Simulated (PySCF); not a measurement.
Density-of-states run, with input and output: HfC

System: HfC (Fm-3m, 2 atoms in the cell).
Method: Kohn-Sham DFT of a periodic cell in Gaussian orbitals, PBE, DZVP-MOLOPT-HYB/GTH-HYB (UZH), no spin polarisation (PySCF 2.14.0).

The structure derives from an entry of the Crystallography Open Database. It belongs to a series of runs on one base structure; here: potentials = DZVP-MOLOPT-HYB/GTH-HYB (UZH).

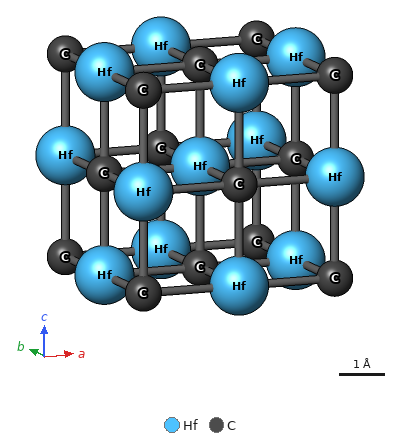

Figure 1. The structure (ball-and-stick view of the cell 4 times as large as that of the calculation, set on its symmetry axes, seen slightly off an axis). Near neighbours in the crystal (not all of them lie inside the picture): Hf has 6 C at 2.33 Å; C has 6 Hf at 2.33 Å.

The input:
```python
import json
import numpy as np
from pyscf.pbc import gto, scf, dft, df
from pyscf.pbc.tools import pyscf_ase
import spglib
from ase import Atoms
from ase.io import read

conv = read('HfC.cif')
a, x, z = spglib.find_primitive((conv.cell[:], conv.get_scaled_positions(), conv.numbers), symprec=1e-4)
atoms = Atoms(z, cell=a, scaled_positions=x, pbc=True)
cell = pyscf_ase.cell_from_ase(atoms)
cell.basis = {'C': 'DZVP-MOLOPT-HYB-GTH-q4', 'Hf': 'DZVP-MOLOPT-HYB-GTH-q12'}
cell.pseudo = {'C': 'GTH-HYB-q4', 'Hf': 'GTH-HYB-q12'}
cell.ke_cutoff = 161  # hartree
cell.exp_to_discard = 0.02
cell.precision = 1e-08
cell.max_memory = 5880  # MB
cell.verbose = 4
cell.build()

res = {}
kpts = cell.make_kpts([2, 2, 2])
mf = dft.KRKS(cell, kpts, xc='pbe')
mf = mf.multigrid_numint()
mf = mf.smearing(sigma=0.00183747, method='fermi')  # hartree
mf.conv_tol = 1e-07
mf.max_cycle = 60

atoms.calc = pyscf_ase.PySCF(method=mf)
print('ASE energy = %.8f eV' % atoms.get_potential_energy())
mf = atoms.calc.method_scan
res.update(converged=bool(mf.converged), e_tot=mf.e_tot, nelec=cell.nelectron, nao=cell.nao, mesh=list(map(int, cell.mesh)), a=cell.lattice_vectors().tolist(), coords=cell.atom_coords().tolist(),
           mo_energy=[np.real(x).tolist() for x in mf.mo_energy], mo_occ=[np.real(x).tolist() for x in mf.mo_occ])
res.update(e_free=mf.e_free, e_zero=mf.e_zero)
res.update(kpts=cell.get_scaled_kpts(kpts).tolist())
res['parts'] = {k: float(np.real(v)) for k, v in mf.scf_summary.items() if np.isscalar(v)}
json.dump(res, open('results.json', 'w'))
if not mf.converged:
    raise SystemExit('SCF not converged')

print('levels (eV)')
for i, kp in enumerate(res['kpts'][:40]):
    print('k %7.4f %7.4f %7.4f  ' % tuple(kp), ' '.join('%.3f' % (x * 27.211386) for x in res['mo_energy'][i][:13]))

# Mulliken populations
dm, s = np.asarray(mf.make_rdm1()), np.asarray(mf.get_ovlp())
sites = cell.aoslice_by_atom()[:, 2:]
tot = np.einsum('kij,kji->i', dm, s).real / len(kpts)
res['mulliken'] = [cell.atom_charge(i) - tot[a0:a1].sum() for i, (a0, a1) in enumerate(sites)]
print('Mulliken charges', np.round(res['mulliken'], 5))

# density of states, Gaussians of 0.15 eV
e = np.asarray(mf.mo_energy).real.reshape(1, -1) * 27.211386
ef = mf.get_fermi()
ef = np.max(ef) * 27.211386
x = np.arange(-15, 10.01, 0.1) + round(ef, 1)
dos = np.exp(-((x[:, None, None] - e) / 0.15) ** 2 / 2).sum(-1).T / (0.15 * np.sqrt(2 * np.pi) * len(kpts)) * 2
res.update(dos_e=x.tolist(), dos=dos.tolist())
for a, b in zip(x[::5], dos.T[::5]):
    print('%8.2f' % a, ' '.join('%9.4f' % y for y in b))
res['done'] = True
json.dump(res, open('results.json', 'w'))
```

File HfC.cif:
```
data_HfC
_cell_length_a 4.65000000
_cell_length_b 4.65000000
_cell_length_c 4.65000000
_cell_angle_alpha 90.00000000
_cell_angle_beta 90.00000000
_cell_angle_gamma 90.00000000
_space_group_name_H-M_alt 'Fm-3m'
_space_group_name_Hall '-F 4 2 3'
_space_group_IT_number 225
loop_
_space_group_symop_operation_xyz
'x,y,z'
'-x,-y,-z'
'-y,x,z'
'y,-x,-z'
'-x,-y,z'
'x,y,-z'
'y,-x,z'
'-y,x,-z'
'x,-y,-z'
'-x,y,z'
'-y,-x,-z'
'y,x,z'
'-x,y,-z'
'x,-y,z'
'y,x,-z'
'-y,-x,z'
'z,x,y'
'-z,-x,-y'
'z,-y,x'
'-z,y,-x'
'z,-x,-y'
'-z,x,y'
'z,y,-x'
'-z,-y,x'
'-z,x,-y'
'z,-x,y'
'-z,-y,-x'
'z,y,x'
'-z,-x,y'
'z,x,-y'
'-z,y,x'
'z,-y,-x'
'y,z,x'
'-y,-z,-x'
'x,z,-y'
'-x,-z,y'
'-y,z,-x'
'y,-z,x'
'-x,z,y'
'x,-z,-y'
'-y,-z,x'
'y,z,-x'
'-x,-z,-y'
'x,z,y'
'y,-z,-x'
'-y,z,x'
'x,-z,y'
'-x,z,-y'
'x,y+1/2,z+1/2'
'-x,-y+1/2,-z+1/2'
'-y,x+1/2,z+1/2'
'y,-x+1/2,-z+1/2'
'-x,-y+1/2,z+1/2'
'x,y+1/2,-z+1/2'
'y,-x+1/2,z+1/2'
'-y,x+1/2,-z+1/2'
'x,-y+1/2,-z+1/2'
'-x,y+1/2,z+1/2'
'-y,-x+1/2,-z+1/2'
'y,x+1/2,z+1/2'
'-x,y+1/2,-z+1/2'
'x,-y+1/2,z+1/2'
'y,x+1/2,-z+1/2'
'-y,-x+1/2,z+1/2'
'z,x+1/2,y+1/2'
'-z,-x+1/2,-y+1/2'
'z,-y+1/2,x+1/2'
'-z,y+1/2,-x+1/2'
'z,-x+1/2,-y+1/2'
'-z,x+1/2,y+1/2'
'z,y+1/2,-x+1/2'
'-z,-y+1/2,x+1/2'
'-z,x+1/2,-y+1/2'
'z,-x+1/2,y+1/2'
'-z,-y+1/2,-x+1/2'
'z,y+1/2,x+1/2'
'-z,-x+1/2,y+1/2'
'z,x+1/2,-y+1/2'
'-z,y+1/2,x+1/2'
'z,-y+1/2,-x+1/2'
'y,z+1/2,x+1/2'
'-y,-z+1/2,-x+1/2'
'x,z+1/2,-y+1/2'
'-x,-z+1/2,y+1/2'
'-y,z+1/2,-x+1/2'
'y,-z+1/2,x+1/2'
'-x,z+1/2,y+1/2'
'x,-z+1/2,-y+1/2'
'-y,-z+1/2,x+1/2'
'y,z+1/2,-x+1/2'
'-x,-z+1/2,-y+1/2'
'x,z+1/2,y+1/2'
'y,-z+1/2,-x+1/2'
'-y,z+1/2,x+1/2'
'x,-z+1/2,y+1/2'
'-x,z+1/2,-y+1/2'
'x+1/2,y,z+1/2'
'-x+1/2,-y,-z+1/2'
'-y+1/2,x,z+1/2'
'y+1/2,-x,-z+1/2'
'-x+1/2,-y,z+1/2'
'x+1/2,y,-z+1/2'
'y+1/2,-x,z+1/2'
'-y+1/2,x,-z+1/2'
'x+1/2,-y,-z+1/2'
'-x+1/2,y,z+1/2'
'-y+1/2,-x,-z+1/2'
'y+1/2,x,z+1/2'
'-x+1/2,y,-z+1/2'
'x+1/2,-y,z+1/2'
'y+1/2,x,-z+1/2'
'-y+1/2,-x,z+1/2'
'z+1/2,x,y+1/2'
'-z+1/2,-x,-y+1/2'
'z+1/2,-y,x+1/2'
'-z+1/2,y,-x+1/2'
'z+1/2,-x,-y+1/2'
'-z+1/2,x,y+1/2'
'z+1/2,y,-x+1/2'
'-z+1/2,-y,x+1/2'
'-z+1/2,x,-y+1/2'
'z+1/2,-x,y+1/2'
'-z+1/2,-y,-x+1/2'
'z+1/2,y,x+1/2'
'-z+1/2,-x,y+1/2'
'z+1/2,x,-y+1/2'
'-z+1/2,y,x+1/2'
'z+1/2,-y,-x+1/2'
'y+1/2,z,x+1/2'
'-y+1/2,-z,-x+1/2'
'x+1/2,z,-y+1/2'
'-x+1/2,-z,y+1/2'
'-y+1/2,z,-x+1/2'
'y+1/2,-z,x+1/2'
'-x+1/2,z,y+1/2'
'x+1/2,-z,-y+1/2'
'-y+1/2,-z,x+1/2'
'y+1/2,z,-x+1/2'
'-x+1/2,-z,-y+1/2'
'x+1/2,z,y+1/2'
'y+1/2,-z,-x+1/2'
'-y+1/2,z,x+1/2'
'x+1/2,-z,y+1/2'
'-x+1/2,z,-y+1/2'
'x+1/2,y+1/2,z'
'-x+1/2,-y+1/2,-z'
'-y+1/2,x+1/2,z'
'y+1/2,-x+1/2,-z'
'-x+1/2,-y+1/2,z'
'x+1/2,y+1/2,-z'
'y+1/2,-x+1/2,z'
'-y+1/2,x+1/2,-z'
'x+1/2,-y+1/2,-z'
'-x+1/2,y+1/2,z'
'-y+1/2,-x+1/2,-z'
'y+1/2,x+1/2,z'
'-x+1/2,y+1/2,-z'
'x+1/2,-y+1/2,z'
'y+1/2,x+1/2,-z'
'-y+1/2,-x+1/2,z'
'z+1/2,x+1/2,y'
'-z+1/2,-x+1/2,-y'
'z+1/2,-y+1/2,x'
'-z+1/2,y+1/2,-x'
'z+1/2,-x+1/2,-y'
'-z+1/2,x+1/2,y'
'z+1/2,y+1/2,-x'
'-z+1/2,-y+1/2,x'
'-z+1/2,x+1/2,-y'
'z+1/2,-x+1/2,y'
'-z+1/2,-y+1/2,-x'
'z+1/2,y+1/2,x'
'-z+1/2,-x+1/2,y'
'z+1/2,x+1/2,-y'
'-z+1/2,y+1/2,x'
'z+1/2,-y+1/2,-x'
'y+1/2,z+1/2,x'
'-y+1/2,-z+1/2,-x'
'x+1/2,z+1/2,-y'
'-x+1/2,-z+1/2,y'
'-y+1/2,z+1/2,-x'
'y+1/2,-z+1/2,x'
'-x+1/2,z+1/2,y'
'x+1/2,-z+1/2,-y'
'-y+1/2,-z+1/2,x'
'y+1/2,z+1/2,-x'
'-x+1/2,-z+1/2,-y'
'x+1/2,z+1/2,y'
'y+1/2,-z+1/2,-x'
'-y+1/2,z+1/2,x'
'x+1/2,-z+1/2,y'
'-x+1/2,z+1/2,-y'
loop_
_atom_site_label
_atom_site_type_symbol
_atom_site_symmetry_multiplicity
_atom_site_Wyckoff_symbol
_atom_site_fract_x
_atom_site_fract_y
_atom_site_fract_z
_atom_site_occupancy
Hf1 Hf 4 b 0.5000000000 0.0000000000 0.0000000000 1
C1 C 4 a 0.0000000000 0.0000000000 0.0000000000 1
```

Run as:
```bash
OMP_NUM_THREADS=4 python -u run.py > log
```

What the program printed:
```
Discarded 0 diffused primitive functions, 0 contracted functions

PySCF version 2.14.0

[INPUT] verbose = 4
[INPUT] num. atoms = 2
[INPUT] num. electrons = 16
[INPUT] charge = 0
[INPUT] spin (= nelec alpha-beta = 2S) = 0
[INPUT] symmetry False subgroup None
[INPUT] Mole.unit = angstrom
[INPUT] Symbol           X                Y                Z      unit          X                Y                Z       unit  Magmom
[INPUT]  1 Hf     2.325000000000   2.325000000000   2.325000000000 AA    4.393613239614   4.393613239614   4.393613239614 Bohr   0.0
[INPUT]  2 C      0.000000000000   0.000000000000   0.000000000000 AA    0.000000000000   0.000000000000   0.000000000000 Bohr   0.0

nuclear repulsion = -47.693791140185
number of shells = 7
number of NR pGTOs = 125
number of NR cGTOs = 39
basis = {'C': 'DZVP-MOLOPT-HYB-GTH-q4', 'Hf': 'DZVP-MOLOPT-HYB-GTH-q12'}
ecp = {}
lattice vectors  a1 [0.000000000, 4.393613240, 4.393613240]
                 a2 [4.393613240, 0.000000000, 4.393613240]
                 a3 [4.393613240, 4.393613240, 0.000000000]
dimension = 3
low_dim_ft_type = None
Cell volume = 169.627
exp_to_discard = 0.02
rcut = 32.121978977787194 (nimgs = [7 7 7])
precision = 1e-08
pseudo = {'C': 'GTH-HYB-q4', 'Hf': 'GTH-HYB-q12'}
ke_cutoff = 161
    = [37 37 37] mesh (50653 PWs)
Create scanner for <class 'pyscf.pbc.scf.smearing.SmearingKRKS'>
Set new lattice vectors
[[0.    2.325 2.325]
 [2.325 0.    2.325]
 [2.325 2.325 0.   ]]
New geometry
   1 Hf     2.325000000000   2.325000000000   2.325000000000 AA    4.393613239614   4.393613239614   4.393613239614 Bohr
   2 C      0.000000000000   0.000000000000   0.000000000000 AA    0.000000000000   0.000000000000   0.000000000000 Bohr
Discarded 0 diffused primitive functions, 0 contracted functions

******** <class 'pyscf.scf.hf.SmearingKRKS_Scanner'> ********
method = SmearingKRKS_Scanner
initial guess = minao
damping factor = 0
level_shift factor = 0
DIIS = <class 'pyscf.scf.diis.CDIIS'>
diis_start_cycle = 1
diis_space = 8
diis_damp = 0
SCF conv_tol = 1e-07
SCF conv_tol_grad = None
SCF max_cycles = 60
direct_scf = True
direct_scf_tol = 1e-13

******** PBC SCF flags ********
N kpts = 8
Exchange divergence treatment (exxdiv) = ewald
    madelung (= occupied orbital energy shift) = 0.2608822069712282
    Total energy shift due to Ewald probe charge = -1/2 * Nelec*madelung = -2.08705765577
Smearing method = fermi
DF object = <pyscf.pbc.df.fft.FFTDF object>
XC functionals = pbe
small_rho_cutoff = 0
Uniform grid, mesh = [37 37 37]
Set gradient conv threshold to 0.000316228
nelec by numeric integration = 15.99999999999813
init E= -52.3797096821247
    sigma = 0.00183747  Optimized mu = 0.562459342077  entropy = 0.00262588615274
nelec by numeric integration = 16.00000000000011
    Total E(T) = -54.9414913404417  Free energy = -54.9414961654287  E0 = -54.9414937529352
cycle= 1 E= -54.9414913404417  delta_E= -2.56  |g|= 0.866  |ddm|= 19.1
    sigma = 0.00183747  Optimized mu = 0.608397924967  entropy = 1.0480390898
nelec by numeric integration = 16.00000000000018
    Total E(T) = -54.7787442050629  Free energy = -54.7806699454493  E0 = -54.7797070752561
cycle= 2 E= -54.7787442050629  delta_E= 0.163  |g|= 1.75  |ddm|= 6.05
    sigma = 0.00183747  Optimized mu = 0.568295899685  entropy = 0.00109290845756
nelec by numeric integration = 15.999999999999728
    Total E(T) = -54.9640611409658  Free energy = -54.9640631491523  E0 = -54.9640621450591
cycle= 3 E= -54.9640611409658  delta_E= -0.185  |g|= 0.413  |ddm|= 4.94
    sigma = 0.00183747  Optimized mu = 0.581893662342  entropy = 0.000624991023242
nelec by numeric integration = 15.999999999999954
    Total E(T) = -54.9709080173452  Free energy = -54.9709091657474  E0 = -54.9709085915463
cycle= 4 E= -54.9709080173452  delta_E= -0.00685  |g|= 0.179  |ddm|= 0.397
    sigma = 0.00183747  Optimized mu = 0.588765464342  entropy = 0.00042748172338
nelec by numeric integration = 15.99999999999994
    Total E(T) = -54.9723793799364  Free energy = -54.9723801654212  E0 = -54.9723797726788
cycle= 5 E= -54.9723793799364  delta_E= -0.00147  |g|= 0.0126  |ddm|= 0.361
    sigma = 0.00183747  Optimized mu = 0.589403383255  entropy = 0.00041484234086
nelec by numeric integration = 15.999999999999927
    Total E(T) = -54.9723871021325  Free energy = -54.9723878643928  E0 = -54.9723874832627
cycle= 6 E= -54.9723871021325  delta_E= -7.72e-06  |g|= 4.38e-05  |ddm|= 0.0221
    sigma = 0.00183747  Optimized mu = 0.589400855521  entropy = 0.000414899882904
nelec by numeric integration = 16.000000000000103
    Total E(T) = -54.9723871021548  Free energy = -54.9723878645209  E0 = -54.9723874833379
cycle= 7 E= -54.9723871021548  delta_E= -2.23e-11  |g|= 1.92e-06  |ddm|= 0.000155
    sigma = 0.00183747  Optimized mu = 0.589401169121  entropy = 0.000414896254523
nelec by numeric integration = 16.000000000000064
    Total E(T) = -54.9723871021616  Free energy = -54.972387864521  E0 = -54.9723874833413
Extra cycle  E= -54.9723871021616  delta_E= -6.74e-12  |g|= 2.22e-06  |ddm|= 8.16e-06
converged SCF energy = -54.9723871021616
ASE energy = -1495.87484588 eV
levels (eV)
k  0.0000  0.0000  0.0000   -44.876 -14.231 -14.231 -14.231 3.339 16.573 16.573 16.573 16.852 16.852 16.852 18.844 18.844
k  0.0000  0.0000  0.5000   -44.834 -14.890 -14.300 -14.300 7.026 9.447 12.583 12.583 20.794 20.794 21.384 22.442 27.021
k -0.0000  0.5000  0.0000   -44.834 -14.890 -14.300 -14.300 7.026 9.447 12.583 12.583 20.794 20.794 21.384 22.442 27.021
k  0.0000  0.5000  0.5000   -44.819 -14.810 -14.458 -14.458 5.205 12.944 13.678 15.470 15.470 20.771 22.195 22.195 24.304
k  0.5000 -0.0000 -0.0000   -44.834 -14.890 -14.300 -14.300 7.026 9.447 12.583 12.583 20.794 20.794 21.384 22.442 27.021
k  0.5000  0.0000  0.5000   -44.819 -14.810 -14.458 -14.458 5.205 12.944 13.678 15.470 15.470 20.771 22.195 22.195 24.304
k  0.5000  0.5000  0.0000   -44.819 -14.810 -14.458 -14.458 5.205 12.944 13.678 15.470 15.470 20.771 22.195 22.195 24.304
k  0.5000  0.5000  0.5000   -44.834 -14.890 -14.300 -14.300 7.026 9.447 12.583 12.583 20.794 20.794 21.384 22.442 27.021
Mulliken charges [ 0.65828 -0.65828]
    0.50    0.0000
    1.00    0.0000
    1.50    0.0000
    2.00    0.0000
    2.50    0.0000
    3.00    0.0516
    3.50    0.3741
    4.00    0.0000
    4.50    0.0000
    5.00    0.7864
    5.50    0.2871
    6.00    0.0000
    6.50    0.0057
    7.00    2.6213
    7.50    0.0179
    8.00    0.0000
    8.50    0.0000
    9.00    0.0311
    9.50    2.5007
   10.00    0.0030
   10.50    0.0000
   11.00    0.0000
   11.50    0.0000
   12.00    0.0028
   12.50    4.5957
   13.00    1.9705
   13.50    0.9922
   14.00    0.1979
   14.50    0.0000
   15.00    0.0296
   15.50    3.9089
   16.00    0.0091
   16.50    1.9004
   17.00    1.2626
   17.50    0.0002
   18.00    0.0000
   18.50    0.0960
   19.00    0.7740
   19.50    0.0001
   20.00    0.0000
   20.50    1.1710
   21.00    2.7907
   21.50    1.9715
   22.00    1.7554
   22.50    2.9707
   23.00    0.6666
   23.50    0.0022
   24.00    0.2573
   24.50    0.8663
   25.00    1.9066
   25.50    0.0027
```

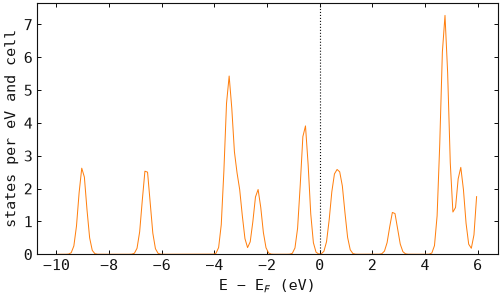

Figure 2. Density of states from the levels on the mesh of the run, whose fine structure reflects that mesh, with energies from the Fermi level of the run. At the top of the window the curve may fall because the computed bands end.

Summary:

```tsv
quantity	value
outcome	converged
space group (tolerance 0.01 Å)	Fm-3m (225)
electrons treated	16
free energy	−1495.8749 eV
total energy	−1495.8749 eV
Fermi energy of the self-consistent step	16.038 eV
gap on the k-point mesh	none (metallic)
hardware	4 threads of AMD EPYC (Zen 3), 192 GiB of memory available, shared host
wall time	3.7 min (CPU time 14 min)
peak memory	0.65 GiB
```

Points of doubt noted for this run: coarse mesh. Spin–orbit coupling is left out, which matters for Hf. The k-point mesh may be coarse for a cell of this size, so the results may not be converged.
